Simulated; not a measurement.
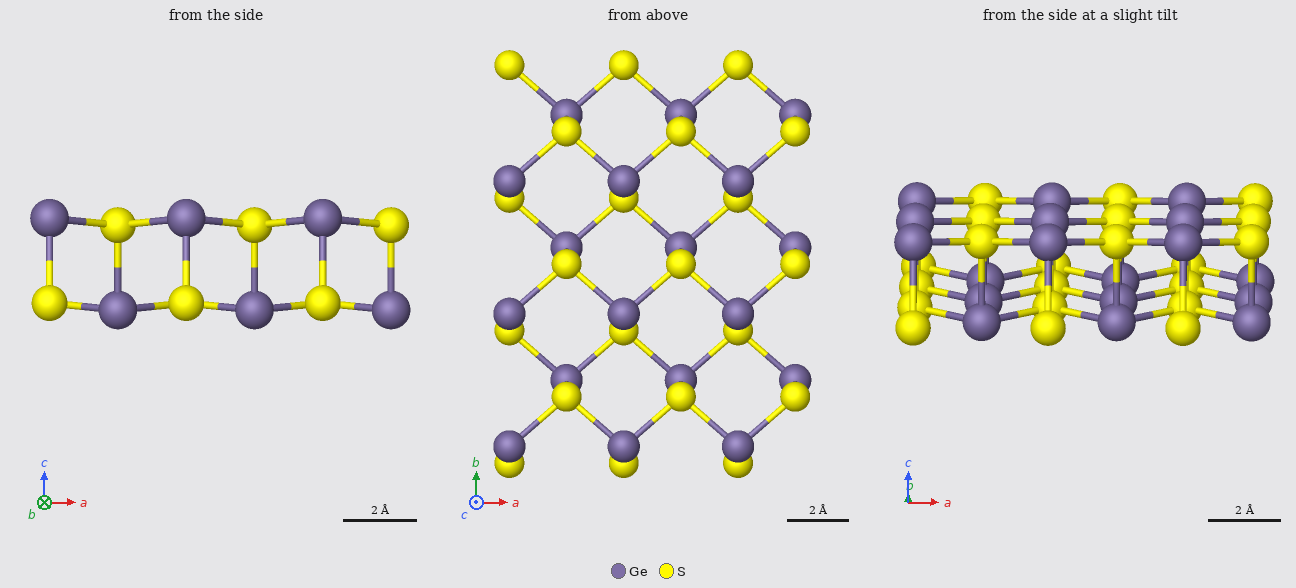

A ball-and-stick picture of a periodic sheet, seen from the side, from above and from the side at a slight tilt. The surface normal points up in side views; the vacuum is left out. 3×3 cells are drawn in the plane, with atoms at the edges repeated.

The cell holds 2 Ge, 2 S.

Q: Name the terminations.

A: The top face ends in Ge and S, the bottom face in Ge and S. The two faces are alike.

Q: Read the thickness off the scale bar.

A: About 2.5 Å from the lowest to the highest atom.

Q: Count the planes and say what each contains, starting at the top.

A: Two planes: GeS / GeS.

Q: What is bonded to what?

A: Ge is surrounded by three S in a trigonal pyramidal arrangement at about 2.4 to 2.5 Å. S is surrounded by three Ge in a trigonal pyramidal arrangement at about 2.4 to 2.5 Å. The contacts within bonding distance build GeS layers parallel to the surface.

The model was built from a structure based on an entry of the Crystallography Open Database, from which a slab or single sheet was cut. The cell was then strained or its atoms displaced on purpose. The atoms were relaxed in a fixed cell with DFT PBE+D3(BJ), scalar-relativistic, plane waves, PAW.

Cost: the PBE+D3(BJ) relaxation behind this (4 atoms in its input) took 61 s (wall time) on 2 threads of Arm Neoverse V1, with a peak memory of 0.75 GiB. Launch command: `dft run input.yaml --threads 2 --pin off --max-ram 5120MiB --backend cpu --events-out ev --progress --plain --runs-dir out`. The host was shared, so the time is rough. The program was a development build.
